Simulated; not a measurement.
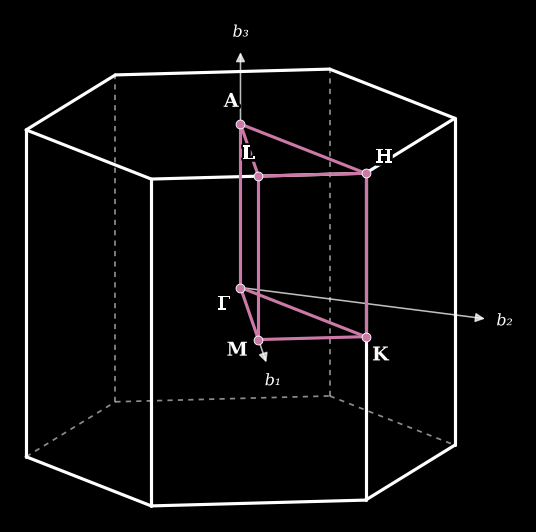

For LuGe₂, the geometry relaxed (final pressure about -8 GPa) with the program, DFT, PAW plane waves, r2scan; the starting structure was generated, so it need not be a known form of this composition: the first Brillouin zone and its special points. The drawing is computed from the coordinates (standard cell, symmetry found to 0.002 Å).

Space group P6/mmm (No. 191); a = 4.450 Å, b = 4.450 Å, c = 4.221 Å, α = 90.00°, β = 90.00°, γ = 120.00°.

Labels and path follow the convention of Hinuma et al. (2017), as computed by seekpath; the arrows show the directions of the reciprocal primitive vectors b₁, b₂, b₃, in which coordinates are given; lengths include the factor 2π.

**List the special points with their coordinates and distances from Γ.**

```csv
point,k₁,k₂,k₃,length of k (1/Å)
Γ,0,0,0,0.000
A,0,0,1/2,0.744
K,1/3,1/3,0,0.941
H,1/3,1/3,1/2,1.200
M,1/2,0,0,0.815
L,1/2,0,1/2,1.104
```

**What is the zone's volume?**

(2π)³ over the primitive cell's volume of 72.39 Å³: 3.43 Å⁻³.

Timing: the run behind this (3 atoms in its input) took 28 s of wall time on 2 threads (processor not recorded). The command was `dft run input.yaml --threads 2 --pin off --max-ram 3584MiB --backend cpu --events-out ev --progress --plain --runs-dir out`. The program was a development build.
